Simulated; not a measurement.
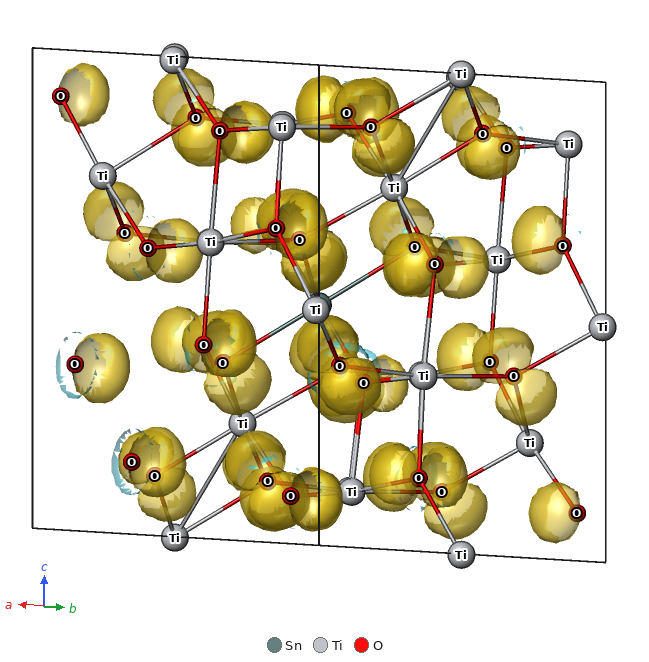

Figure. Sn on a titanium site in TiO2 (48-site supercell, charge +1 at the neutral defect's positions). Change of density from the neutral defect, for each electron removed, positive where density is lost: yellow surfaces at +0.004 and cyan ones at −0.004 1/Å³, in the supercell (defect at the centre) seen along [110] (the regions close to the nuclei are left out). Cores are masked to 0.9 Å (Sn), 1.0 Å (Ti) and 0.6 Å (O).

Host space group Imma; k mesh 2×2×2, Gaussian smearing of 0.05 eV; spin-polarised; the charge is compensated by a uniform background, with no correction for the cell's size. The host cell comes from a database of computed structures, not from a measurement. Periodic copies of the defect are only 6.6 Å apart, so its states may overlap. The defect started at one place with small seeded moments; other sites and spin states weren't tried.

Theory: DFT PBE, scalar-relativistic, plane waves, PAW.

In a PAW calculation such maps are meaningful between the atoms, not at the nuclei.

> Where does the charge come from or go?

The map is the change of the whole density, so it holds the host's screening as well as the carrier: under 10 % of it stands above the even share that like atoms far from the site hold, and about 15 % lies on the seven atoms within 2.1 Å of the site, out of 48. Shares are sums over atomic cells sized by the Bader volumes. Semilocal functionals spread out holes in oxides and halides, where they can trap themselves on one or two anions. Neither charge state keeps a moment in this calculation; in the one with an odd electron count both spins share partly filled bands, which isn't shown to be the ground state. The charged cell has no gap at its Fermi level and the moment changes by less than the charge: the charge is exchanged largely with partly filled bands or levels, so in this small cell it isn't a clean charge state of the defect, whatever the isolated defect does.

Time and hardware: 4 timed runs behind this (inputs of 48 atoms) took 13 s to 7.8 min of wall time each, on 4 threads of Arm Neoverse V2. Launch command: `dft run input.yaml --threads 4 --pin off --max-ram 10240MiB --backend cpu --events-out ev --progress --plain --runs-dir out`. The machines were shared with other jobs. The program was a development build.
